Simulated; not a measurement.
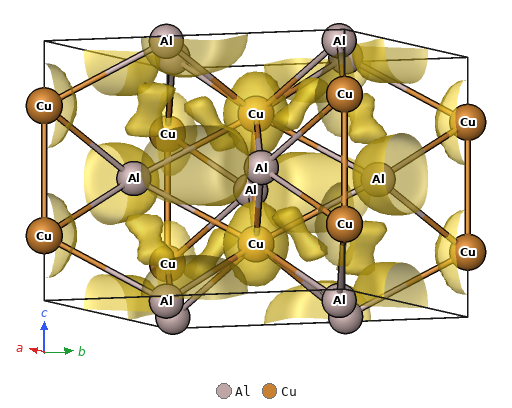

Figure 1: Al2Cu. Density of the Kohn–Sham states from −0.25 to +0.25 eV about the Fermi level (the states at the Fermi level), scaled to one electron a cell: yellow surface at 0.015 1/Å³, in the conventional cell seen at an oblique angle.

Space group I4/mcm.

All numbers below come from an electronic-structure code, DFT PBE, scalar-relativistic, plane waves, PAW.

The plotted fields are those of the smooth pseudo-waves, so they aren't physical inside the PAW spheres.

Describe these states.

Answer. Löwdin projections on the PAW files' atomic orbitals give Al 3p (60 %), Al 3s (25 %) and Cu 3d (10 %).
In space (atomic cells sized by Bader volumes) the density divides as Al about 60 % and Cu about 40 %. The two measures disagree here: the projection uses a minimal set of atomic orbitals, while the spatial cells share out diffuse density by volume.

Run time: 19 s on 2 threads of Arm Neoverse N1, on a shared host, peak memory 0.54 GiB.
